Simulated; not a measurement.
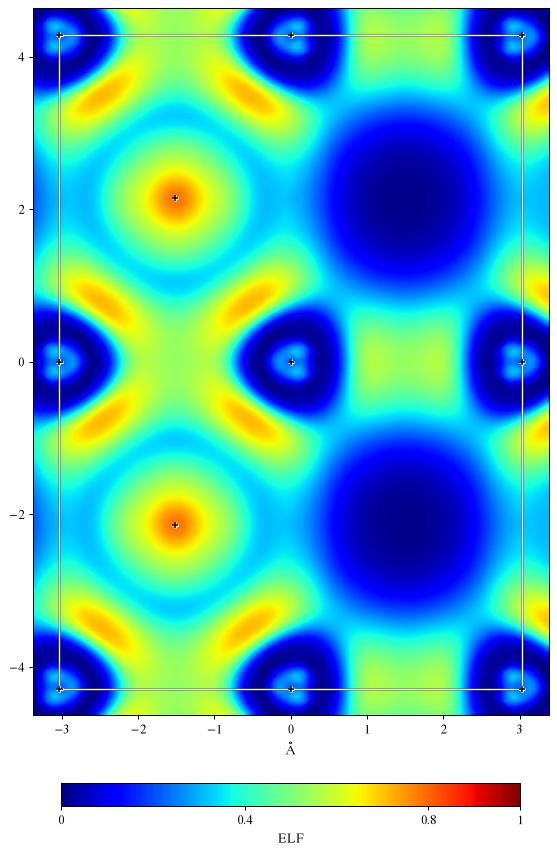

The electron localisation function on a plane through atoms (crosses mark nuclei in the plane).

Level of theory: DFT PBE, scalar-relativistic, plane waves, PAW.

Candidates:
A. Al2Au, a = 6.06 Å, b = 6.06 Å, c = 6.06 Å, α = 90.00°, β = 90.00°, γ = 90.00°. Space group Fm-3m; computed without spin polarisation.
B. CuS2, a = 5.82 Å, b = 5.82 Å, c = 5.82 Å, α = 90.00°, β = 90.00°, γ = 90.00°. Space group Pa-3; computed without spin polarisation.
C. ZrSnTe, a = 4.10 Å, b = 4.10 Å, c = 8.80 Å, α = 90.00°, β = 90.00°, γ = 90.00°. Space group P4/nmm; a structure from a database of computed crystals, not necessarily the ambient phase.

Q: Which system is this?

A: Candidate A: Al2Au on the (101) plane of the conventional cell, which holds Al and Au. Al–Au (2.62 Å): the ELF is about 0.50 at the midpoint.

Time and hardware: 3 timed runs behind this (PBE cell relaxation; inputs of 3 to 12 atoms) took 7.4 to 78 s of wall time each, on 1 to 8 threads (processor not recorded). The program was a development build.
